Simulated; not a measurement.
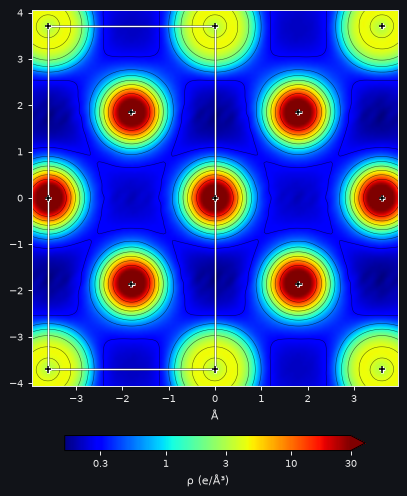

The valence charge density (pseudo) on a plane through atoms (crosses mark nuclei in the plane).

Theory: Kohn-Sham DFT of a periodic cell, PBEsol, built-in PAW.

Candidates:
A. TaNi$_{3}$, a = 3.60 Å, b = 3.60 Å, c = 7.41 Å, α = 90.00°, β = 90.00°, γ = 90.11°. Space group Fmmm; a structure from a database of computed crystals, not necessarily the ambient phase; computed pressure about −3 GPa in this cell; the program warned that a starting moment wasn't kept; spin-polarised, but the moments vanished.
B. MoS$_{2}$, a = 3.14 Å, b = 3.14 Å, c = 21.57 Å, α = 90.00°, β = 90.00°, γ = 120.00°. Space group P-3m1; a structure from a database of computed crystals, not necessarily the ambient phase.
C. TiPd, a = 3.08 Å, b = 3.08 Å, c = 3.08 Å, α = 90.00°, β = 90.00°, γ = 90.00°. Space group Pm-3m; computed pressure about 10 GPa in this cell.

Which system is this?

Answer. Candidate A: TaNi$_{3}$ on the (100) plane of the standardised cell, which holds Ta and Ni.

Wall times: PBEsol cell relaxation (2 runs, 2 to 6 atoms), 4.2 to 43 s each; PBEsol single point (4 atoms), 34 s. They ran on 2 threads of various Arm Neoverse processors. The times give a sense of scale, and aren't a controlled comparison. The hosts were shared with other jobs. The program was a development build.
